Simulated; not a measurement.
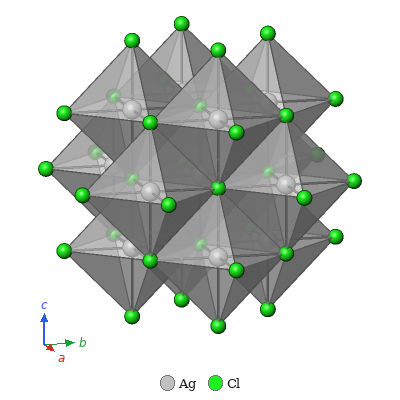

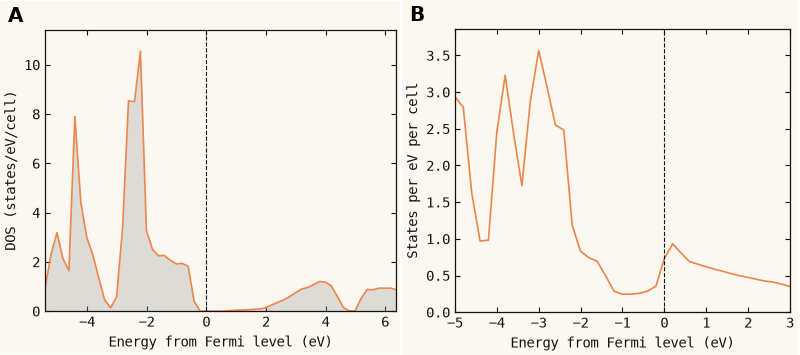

The first picture shows a structure, the second two computed total densities of states of different materials (energies from the Fermi level, put mid-gap where there is a gap). The structure was calculated with DFT, PBEsol, PAW with the program's default frozen-core files, scalar-relativistic, no spin polarisation.

Question: Which plot belongs to the structure shown?

Answer: A. The structure is AgCl, space group Fm-3m, 2 atoms in the cell, and the calculation gives a gap of 0.7 eV. The other plot: B is BePd, space group Pm-3m, 2 atoms in the cell (LDA, metal).

Of two timed runs behind this (inputs of 2 atoms), the shorter took 12 s of wall time and the longer 14 s, on one thread of Arm Neoverse V1. The hosts were shared, and the program was a development build.
